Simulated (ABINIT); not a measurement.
## Phonon calculation, with input and output: Al (part 2 of 3)

The same run, continued: Al (P-1, 4 atoms in the cell); Kohn-Sham DFT of a periodic cell, LDA, PseudoDojo NC SR LDA v0.4.1 standard, no spin polarisation (ABINIT 10.8.3); cutoff 435.38 eV, 6×6×2 k-mesh, methfessel-paxton of 0.1 eV. The structure derives from a Materials Project entry. The settings are looser than a standard set-up, so the numbers are not reference values.

Geometry of the input (Å; fractional positions):
```
2.8534  0.0615  0.0325
-1.3735  2.3744  -0.0249
0.1057  -0.0322  9.2704
Al 0.6667  0.3333  0.7500
Al 0.0000  -0.0000  0.5000
Al 0.3333  0.6667  0.2500
Al 0.0000  0.0000  0.0000
```

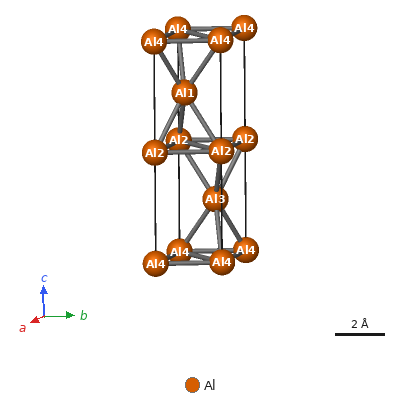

Fig. 1: The structure as given in the input (ball-and-stick view of the cell of the calculation, seen slightly off an axis; atoms are numbered from 1 in the order of the input). An atom can appear more than once, as a periodic image.

**The program's output, continued**
```
 Cartesian components of stress tensor (hartree/bohr^3)
  sigma(1 1)=  1.42124671E-04  sigma(3 2)=  1.06247373E-05
  sigma(2 2)= -8.65358027E-05  sigma(3 1)= -8.00564136E-06
  sigma(3 3)= -4.67100657E-05  sigma(2 1)=  1.64291001E-04

-Cartesian components of stress tensor (GPa)         [Pressure= -8.7074E-02 GPa]
- sigma(1 1)=  4.18145218E+00  sigma(3 2)=  3.12590563E-01
- sigma(2 2)= -2.54597122E+00  sigma(3 1)= -2.35534101E-01
- sigma(3 3)= -1.37425758E+00  sigma(2 1)=  4.83360813E+00

================================================================================
== DATASET  2 ==================================================================

--- !DatasetInfo
iteration_state: {dtset: 2, }
dimensions: {natom: 4, nkpt: 40, mband: 14, nsppol: 1, nspinor: 1, nspden: 1, mpw: 1336, }
cutoff_energies: {ecut:  16.0, pawecutdg:  -1.0, }
electrons: {nelect:   1.20000000E+01, charge:   0.00000000E+00, occopt:   6.00000000E+00, tsmear:   3.67493222E-03, }
meta: {optdriver: 1, rfphon: 1, }
...

 mkfilename : getwfk/=0, take file _WFK from output of DATASET   1.

 Exchange-correlation functional for the present dataset will be:
  LDA: Perdew-Wang 92 LSD fit to Ceperley-Alder data - ixc=7
  J.P.Perdew and Y.Wang, PRB 45, 13244 (1992)

 Real(R)+Recip(G) space primitive vectors, cartesian coordinates (Bohr,Bohr^-1):
 R(1)=  5.3921502  0.1161709  0.0614444  G(1)=  0.1831918  0.1059491 -0.0017192
 R(2)= -2.5954689  4.4869468 -0.0469635  G(2)= -0.0047519  0.2201286  0.0008198
 R(3)=  0.1996533 -0.0609361 17.5186040  G(3)= -0.0006553  0.0002185  0.0570904
 Unit cell volume ucvol=  4.2907053E+02 bohr^3
 Angles (23,13,12)=  9.10185138E+01  8.86987860E+01  1.18816378E+02 degrees
 setup1 : take into account q-point for computing boxcut.

 getcut: wavevector=  0.0000  0.0000  0.0000  ngfft=  20  20  64
         ecut(hartree)=     16.000   => boxcut(ratio)=   2.02932
--------------------------------------------------------------------------------

 ==>  initialize data related to q vector <==

 The list of irreducible perturbations for this q vector is:
    1)    idir= 1    ipert=   1
    2)    idir= 2    ipert=   1
    3)    idir= 3    ipert=   1
    4)    idir= 1    ipert=   2
    5)    idir= 2    ipert=   2
    6)    idir= 3    ipert=   2
    7)    idir= 1    ipert=   4
    8)    idir= 2    ipert=   4
    9)    idir= 3    ipert=   4

================================================================================

 The perturbation idir=   1  ipert=   3 is
 symmetric of a previously calculated perturbation.
 So, its SCF calculation is not needed.

 The perturbation idir=   2  ipert=   3 is
 symmetric of a previously calculated perturbation.
 So, its SCF calculation is not needed.

 The perturbation idir=   3  ipert=   3 is
 symmetric of a previously calculated perturbation.
 So, its SCF calculation is not needed.

--------------------------------------------------------------------------------
 Perturbation wavevector (in red.coord.)   0.000000  0.000000  0.000000
 Perturbation : displacement of atom   1   along direction   1
 The set of symmetries contains only one element for this perturbation.
 symkpt : not enough symmetry to change the number of k points.

--------------------------------------------------------------------------------

--------------------------------------------------------------------------------

 dfpt_looppert : total number of electrons, from k and k+q
  fully or partially occupied states are    1.200000E+01 and    1.200000E+01.
 Initialisation of the first-order wave-functions :
  ireadwf=   0

--- !BeginCycle
iteration_state: {dtset: 2, }
solver: {iscf: 7, nstep: 80, nline: 4, wfoptalg: 0, }
tolerances: {tolvrs: 1.00E-06, }
...

     iter   2DEtotal(Ha)        deltaE(Ha) residm    vres2
-ETOT  1  0.33491765125708     -1.297E+01 2.681E-01 1.972E+01
 ETOT  2  0.32320759291551     -1.171E-02 2.513E-02 4.180E+00
 ETOT  3  0.32268134182003     -5.263E-04 1.900E-03 1.191E+00
 ETOT  4  0.32248678033200     -1.946E-04 7.099E-04 6.162E-04
 ETOT  5  0.32248664927151     -1.311E-07 8.761E-05 6.986E-07

 At SCF step    5       vres2   =  6.99E-07 < tolvrs=  1.00E-06 =>converged.
================================================================================

 ----iterations are completed or convergence reached----

 Mean square residual over all n,k,spin=   50.913E-08; max=  87.610E-06

 2DEtotal=    0.3224866493E+00 Ha. Also 2DEtotal=    0.877530877250E+01 eV
    (2DErelax=   -1.2983028680E+01 Ha. 2DEnonrelax=    1.3305515330E+01 Ha)
    (  non-var. 2DEtotal :    3.2249660086E-01 Ha)

--------------------------------------------------------------------------------
 Perturbation wavevector (in red.coord.)   0.000000  0.000000  0.000000
 Perturbation : displacement of atom   1   along direction   2
 The set of symmetries contains only one element for this perturbation.
 symkpt : not enough symmetry to change the number of k points.

--------------------------------------------------------------------------------

--------------------------------------------------------------------------------

 dfpt_looppert : total number of electrons, from k and k+q
  fully or partially occupied states are    1.200000E+01 and    1.200000E+01.
 Initialisation of the first-order wave-functions :
  ireadwf=   0

--- !BeginCycle
iteration_state: {dtset: 2, }
solver: {iscf: 7, nstep: 80, nline: 4, wfoptalg: 0, }
tolerances: {tolvrs: 1.00E-06, }
...

     iter   2DEtotal(Ha)        deltaE(Ha) residm    vres2
-ETOT  1  0.33179914364940     -1.227E+01 3.798E-01 6.120E+00
 ETOT  2  0.32175398821908     -1.005E-02 9.925E-02 1.359E-01
 ETOT  3  0.32169020630939     -6.378E-05 4.822E-03 3.607E-02
 ETOT  4  0.32168496534814     -5.241E-06 4.811E-03 5.478E-03
 ETOT  5  0.32168406579883     -8.995E-07 2.884E-04 4.003E-06
 ETOT  6  0.32168406501862     -7.802E-10 3.023E-04 4.492E-09

 At SCF step    6       vres2   =  4.49E-09 < tolvrs=  1.00E-06 =>converged.
================================================================================

 ----iterations are completed or convergence reached----

 Mean square residual over all n,k,spin=   64.952E-08; max=  30.233E-05

 2DEtotal=    0.3216840650E+00 Ha. Also 2DEtotal=    0.875346934240E+01 eV
    (2DErelax=   -1.2278993551E+01 Ha. 2DEnonrelax=    1.2600677616E+01 Ha)
    (  non-var. 2DEtotal :    3.2168455768E-01 Ha)

--------------------------------------------------------------------------------
 Perturbation wavevector (in red.coord.)   0.000000  0.000000  0.000000
 Perturbation : displacement of atom   1   along direction   3
 The set of symmetries contains only one element for this perturbation.
 symkpt : not enough symmetry to change the number of k points.

--------------------------------------------------------------------------------

--------------------------------------------------------------------------------

 dfpt_looppert : total number of electrons, from k and k+q
  fully or partially occupied states are    1.200000E+01 and    1.200000E+01.
 Initialisation of the first-order wave-functions :
  ireadwf=   0

--- !BeginCycle
iteration_state: {dtset: 2, }
solver: {iscf: 7, nstep: 80, nline: 4, wfoptalg: 0, }
tolerances: {tolvrs: 1.00E-06, }
...

     iter   2DEtotal(Ha)        deltaE(Ha) residm    vres2
-ETOT  1   98.281222347481     -2.668E+02 5.356E+00 4.836E+05
 ETOT  2   37.561931353349     -6.072E+01 7.047E-01 1.298E+05
 ETOT  3   16.429594197419     -2.113E+01 1.247E-01 1.178E+02
 ETOT  4   16.409210908884     -2.038E-02 7.004E-02 3.698E-02
 ETOT  5   16.409189314257     -2.159E-05 1.095E-02 1.010E-03
 ETOT  6   16.409189032356     -2.819E-07 4.752E-03 1.028E-05
 ETOT  7   16.409189030346     -2.010E-09 1.004E-03 8.396E-08

 At SCF step    7       vres2   =  8.40E-08 < tolvrs=  1.00E-06 =>converged.
================================================================================

 ----iterations are completed or convergence reached----

 Mean square residual over all n,k,spin=   28.661E-07; max=  10.036E-04

 2DEtotal=    0.1640918903E+02 Ha. Also 2DEtotal=    0.446516780688E+03 eV
    (2DErelax=   -3.4867930735E+02 Ha. 2DEnonrelax=    3.6508849638E+02 Ha)
    (  non-var. 2DEtotal :    1.6409186453E+01 Ha)

--------------------------------------------------------------------------------
 Perturbation wavevector (in red.coord.)   0.000000  0.000000  0.000000
 Perturbation : displacement of atom   2   along direction   1
 The set of symmetries contains only one element for this perturbation.
 symkpt : not enough symmetry to change the number of k points.

--------------------------------------------------------------------------------

--------------------------------------------------------------------------------

 dfpt_looppert : total number of electrons, from k and k+q
  fully or partially occupied states are    1.200000E+01 and    1.200000E+01.
 Initialisation of the first-order wave-functions :
  ireadwf=   0

--- !BeginCycle
iteration_state: {dtset: 2, }
solver: {iscf: 7, nstep: 80, nline: 4, wfoptalg: 0, }
tolerances: {tolvrs: 1.00E-06, }
...

     iter   2DEtotal(Ha)        deltaE(Ha) residm    vres2
-ETOT  1  0.23653037386260     -1.317E+01 1.194E-01 1.697E+01
 ETOT  2  0.22444137992898     -1.209E-02 4.798E-02 4.036E+00
 ETOT  3  0.22392745345264     -5.139E-04 1.533E-03 1.108E+00
 ETOT  4  0.22374616818799     -1.813E-04 7.391E-04 1.478E-03
 ETOT  5  0.22374588786172     -2.803E-07 5.916E-05 8.187E-07

 At SCF step    5       vres2   =  8.19E-07 < tolvrs=  1.00E-06 =>converged.
================================================================================

 ----iterations are completed or convergence reached----

 Mean square residual over all n,k,spin=   20.183E-08; max=  59.158E-06

 2DEtotal=    0.2237458879E+00 Ha. Also 2DEtotal=    0.608843577556E+01 eV
    (2DErelax=   -1.3185977773E+01 Ha. 2DEnonrelax=    1.3409723661E+01 Ha)
    (  non-var. 2DEtotal :    2.2375575538E-01 Ha)

--------------------------------------------------------------------------------
 Perturbation wavevector (in red.coord.)   0.000000  0.000000  0.000000
 Perturbation : displacement of atom   2   along direction   2
 The set of symmetries contains only one element for this perturbation.
 symkpt : not enough symmetry to change the number of k points.

--------------------------------------------------------------------------------

--------------------------------------------------------------------------------

 dfpt_looppert : total number of electrons, from k and k+q
  fully or partially occupied states are    1.200000E+01 and    1.200000E+01.
 Initialisation of the first-order wave-functions :
  ireadwf=   0

--- !BeginCycle
iteration_state: {dtset: 2, }
solver: {iscf: 7, nstep: 80, nline: 4, wfoptalg: 0, }
tolerances: {tolvrs: 1.00E-06, }
...

     iter   2DEtotal(Ha)        deltaE(Ha) residm    vres2
-ETOT  1  0.22876510460071     -1.240E+01 1.551E-01 6.184E+00
 ETOT  2  0.21785558923303     -1.091E-02 1.204E-01 5.910E-02
 ETOT  3  0.21779757914220     -5.801E-05 2.941E-03 3.714E-04
 ETOT  4  0.21779724103182     -3.381E-07 1.800E-03 7.993E-06
 ETOT  5  0.21779723877797     -2.254E-09 1.115E-04 1.977E-06
 ETOT  6  0.21779723848967     -2.883E-10 7.753E-05 2.856E-07

 At SCF step    6       vres2   =  2.86E-07 < tolvrs=  1.00E-06 =>converged.
================================================================================

 ----iterations are completed or convergence reached----

 Mean square residual over all n,k,spin=   17.052E-08; max=  77.533E-06

 2DEtotal=    0.2177972385E+00 Ha. Also 2DEtotal=    0.592656477985E+01 eV
    (2DErelax=   -1.2414705968E+01 Ha. 2DEnonrelax=    1.2632503206E+01 Ha)
    (  non-var. 2DEtotal :    2.1779738253E-01 Ha)

--------------------------------------------------------------------------------
 Perturbation wavevector (in red.coord.)   0.000000  0.000000  0.000000
 Perturbation : displacement of atom   2   along direction   3
 The set of symmetries contains only one element for this perturbation.
 symkpt : not enough symmetry to change the number of k points.

--------------------------------------------------------------------------------

--------------------------------------------------------------------------------

 dfpt_looppert : total number of electrons, from k and k+q
  fully or partially occupied states are    1.200000E+01 and    1.200000E+01.
 Initialisation of the first-order wave-functions :
  ireadwf=   0

--- !BeginCycle
iteration_state: {dtset: 2, }
solver: {iscf: 7, nstep: 80, nline: 4, wfoptalg: 0, }
tolerances: {tolvrs: 1.00E-06, }
...

     iter   2DEtotal(Ha)        deltaE(Ha) residm    vres2
-ETOT  1   87.190984106656     -2.772E+02 3.929E+00 4.116E+05
 ETOT  2   34.974141888050     -5.222E+01 8.676E-01 1.096E+05
 ETOT  3   17.125602883377     -1.785E+01 2.574E-01 1.264E+02
 ETOT  4   17.103953931653     -2.165E-02 2.256E-02 3.918E-02
 ETOT  5   17.103930979637     -2.295E-05 3.875E-03 8.152E-04
 ETOT  6   17.103930741603     -2.380E-07 7.421E-04 4.380E-06
 ETOT  7   17.103930740652     -9.517E-10 2.896E-04 2.160E-07

 At SCF step    7       vres2   =  2.16E-07 < tolvrs=  1.00E-06 =>converged.
================================================================================

 ----iterations are completed or convergence reached----

 Mean square residual over all n,k,spin=   77.668E-08; max=  28.961E-05

 2DEtotal=    0.1710393074E+02 Ha. Also 2DEtotal=    0.465421665708E+03 eV
    (2DErelax=   -3.4724104925E+02 Ha. 2DEnonrelax=    3.6434497999E+02 Ha)
    (  non-var. 2DEtotal :    1.7103934048E+01 Ha)

--------------------------------------------------------------------------------
 Perturbation wavevector (in red.coord.)   0.000000  0.000000  0.000000
 Perturbation : displacement of atom   4   along direction   1
 The set of symmetries contains only one element for this perturbation.
 symkpt : not enough symmetry to change the number of k points.

--------------------------------------------------------------------------------

--------------------------------------------------------------------------------

 dfpt_looppert : total number of electrons, from k and k+q
  fully or partially occupied states are    1.200000E+01 and    1.200000E+01.
 Initialisation of the first-order wave-functions :
  ireadwf=   0
```

Run time: the LDA phonon run behind this took 2.1 min on one thread of Arm Neoverse V1. The host was shared with other jobs, which can slow a run.
